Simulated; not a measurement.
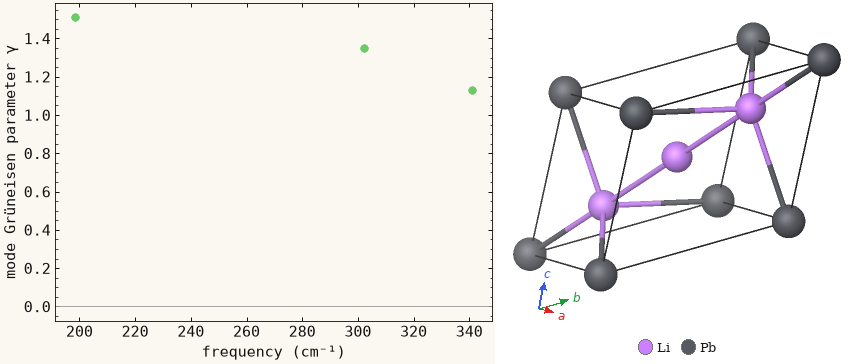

The plot gives the computed mode Grüneisen parameters against frequency for Li₃Pb, space group Fm-3m (No. 225). The cell is drawn beside the plot.

Structure:
```xyz
4
Lattice="0.0000 3.3127 3.3127 3.3127 0.0000 3.3127 3.3127 3.3127 0.0000" Properties=species:S:1:pos:R:3 pbc="T T T"
Li    3.3127    3.3127    3.3127
Li    1.6564    1.6564    1.6564
Li    4.9691    4.9691    4.9691
Pb    0.0000    0.0000    0.0000
```

Calculation: mode Grüneisen parameters, minus d ln(frequency) over d ln(volume), from cells at 0.98 and 1.02 times the rest volume with shape and atoms relaxed, modes matched by rank; plane waves with PAW datasets, Γ-centred k mesh. Level: PBEsol, no spin polarisation.

wave cutoff 420 eV; k mesh 12×12×12; occupations Fermi–Dirac; smearing width 0.15 eV; phonon method linear response; q mesh 1×1×1.

What range do the mode Grüneisen parameters cover, and does any mode soften under pressure?

Answer. They run from 1.13 to 1.51; none is negative, so every mode shown stiffens under compression.

Keep in mind: metal sensitive to the k mesh.

Wall-clock times: PBEsol single point (2 runs, 4 atoms), 4 s each; PBEsol cell relaxation (4 atoms), 15 s; PBEsol phonon run (3 runs), 59 to 60 s each. They ran on one thread of Arm Neoverse V2. Each time covers all that its run computed. The hosts were shared, so the times are rough. The program was a development build.
